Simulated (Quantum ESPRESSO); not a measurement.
## Energy of Cu along an even scaling of the cell

System: Cu (I4/mmm, 1 atom in the cell).
Method: Kohn-Sham DFT of a periodic cell, PBEsol, GBRV 1.5 PBEsol, no spin polarisation (Quantum ESPRESSO 7.5).

The 7 runs differ only in the geometry, by an even scaling of the cell at fixed fractional positions. The structure derives from a Materials Project entry.

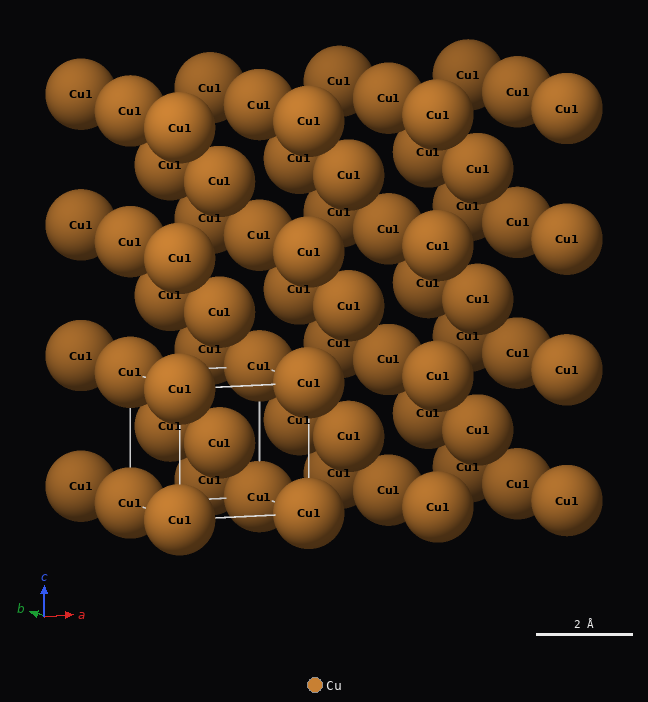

Figure 1. The structure of run 4 (spheres-only view of the cell 2 times as large as that of the calculation, set on its symmetry axes, repeated 3 × 2 × 3, seen slightly off an axis; atoms are numbered from 1 in the order of the input). An atom can appear more than once, as a periodic image.

### The input of run 4
```
&CONTROL
  calculation = 'scf'
  prefix = 'pwscf'
  outdir = './tmp'
  pseudo_dir = './pseudo'
  tprnfor = .true.
  tstress = .true.
  disk_io = 'low'
/
&SYSTEM
  ibrav = 0
  celldm(1) = 8
  nat = 1
  ntyp = 1
  ecutwfc = 56
  ecutrho = 448
  nbnd = 16
  occupations = 'smearing'
  smearing = 'fd'
  degauss = 0.00367493
/
&ELECTRONS
  conv_thr = 2d-10
  electron_maxstep = 120
  mixing_beta = 0.5
/
ATOMIC_SPECIES
Cu    63.5460 cu_pbesol_v1.2.uspp.F.UPF
CELL_PARAMETERS alat
 -0.3408105286549   0.3408105286549   0.3250521332097
  0.3408105286549  -0.3408105286549   0.3250521332097
  0.3408105286549   0.3408105286549  -0.3250521332097
ATOMIC_POSITIONS crystal
Cu     0.0000000000    0.0000000000    0.0000000000
K_POINTS automatic
13 13 13 0 0 0
```

### File pp_density.in of run 4
```
&INPUTPP
  prefix = 'pwscf'
  outdir = './tmp'
  filplot = 'density.dat'
  plot_num = 0
/
&PLOT
  nfile = 1
  filepp(1) = 'density.dat'
  iflag = 3
  output_format = 6
  fileout = 'density.cube'
/
```

### File pp_potential.in of run 4
```
&INPUTPP
  prefix = 'pwscf'
  outdir = './tmp'
  filplot = 'potential.dat'
  plot_num = 11
/
&PLOT
  nfile = 1
  filepp(1) = 'potential.dat'
  iflag = 3
  output_format = 6
  fileout = 'potential.cube'
/
```

Command:
```bash
OMP_NUM_THREADS=1 mpirun -n 2 pw.x -nk 2 -in pw.in > pw.out
OMP_NUM_THREADS=1 mpirun -n 1 pp.x -in pp_density.in > pp_density.out
OMP_NUM_THREADS=1 mpirun -n 1 pp.x -in pp_potential.in > pp_potential.out
```

Lattice vectors (Å) and fractional positions of run 4:
```
  -1.442793    1.442793    1.376081
   1.442793   -1.442793    1.376081
   1.442793    1.442793   -1.376081
Cu  0.000000  0.000000  0.000000
```

Run 3 has the same physical settings and fractional positions; its lattice vectors (Å) are:
```
  -1.433110    1.433110    1.366846
   1.433110   -1.433110    1.366846
   1.433110    1.433110   -1.366846
```

### Results, with one run withheld

| run | volume per atom (Å³) | free energy per atom, from the lowest run given (meV) | pressure (GPa) |
| --- | --- | --- | --- |
| 1 | 10.771 | 20.03 | 10.27 |
| 2 | 11.000 | 7.70 | 5.93 |
| 3 | 11.229 | ? | ? |
| 4 | 11.458 | 0.00 | −1.28 |
| 5 | 11.687 | 3.35 | −4.37 |
| 6 | 11.916 | 10.79 | −7.12 |
| 7 | 12.146 | 21.83 | −9.34 |

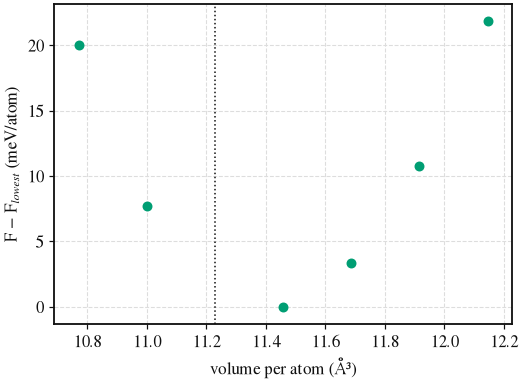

Figure 2. Free energy per atom of the runs given; the dotted line marks run 3.

What should run 3 give?

A cubic polynomial in V^(−2/3) (the Birch–Murnaghan form), fitted to the 6 runs given, misses them by at most 0.01 meV per atom. With x = V^(−2/3) − 0.19651 Å⁻², it reads F = 0.1317 − 604.4 x + 3.3616e+05 x² + 9.9974e+05 x³ (meV per atom). At run 3 it gives 1.25 meV per atom, and the run itself gives 1.23. The slope of the fit gives a pressure −dF/dV of 2.62 GPa there, and the run prints 2.19 GPa. The two needn't agree exactly: the fit is approximate, and the printed stress carries an error of its own. The fit has its minimum at 11.401 Å³ per atom, where V d²F/dV² gives 165 GPa. Cell shape and fractional positions are held, so this is the stiffness under even scaling; the relaxed bulk modulus wasn't computed.

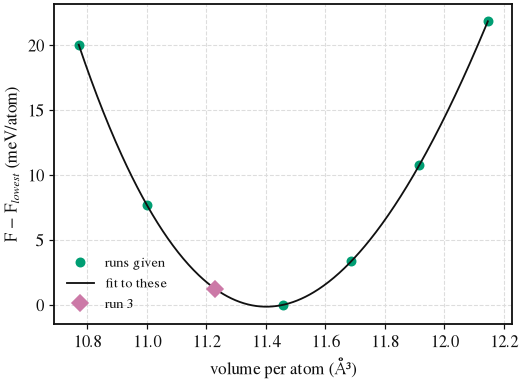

Figure 3. The fit and the withheld run.

### Some lines of the output (run 3)
```
[...]
     total energy              =    -403.51120891 Ry
     total energy              =    -403.51054490 Ry
     total energy              =    -403.51062537 Ry
     total energy              =    -403.51068498 Ry
     total energy              =    -403.51056969 Ry
     total energy              =    -403.51062299 Ry
     total energy              =    -403.51062332 Ry
     total energy              =    -403.51062351 Ry
     total energy              =    -403.51062352 Ry
     the Fermi energy is    16.9087 ev
!    total energy              =    -403.51062352 Ry
     The total energy is F=E-TS. E is the sum of the following terms:
     Computing stress (Cartesian axis) and pressure
          total   stress  (Ry/bohr**3)                   (kbar)     P=       21.85
```

Time and hardware: 7 timed runs behind this (PBEsol single point) needed 24 to 28 s of wall time each (median 27 s), on 2 MPI ranks of Arm Neoverse V1. The hosts were shared with other jobs.
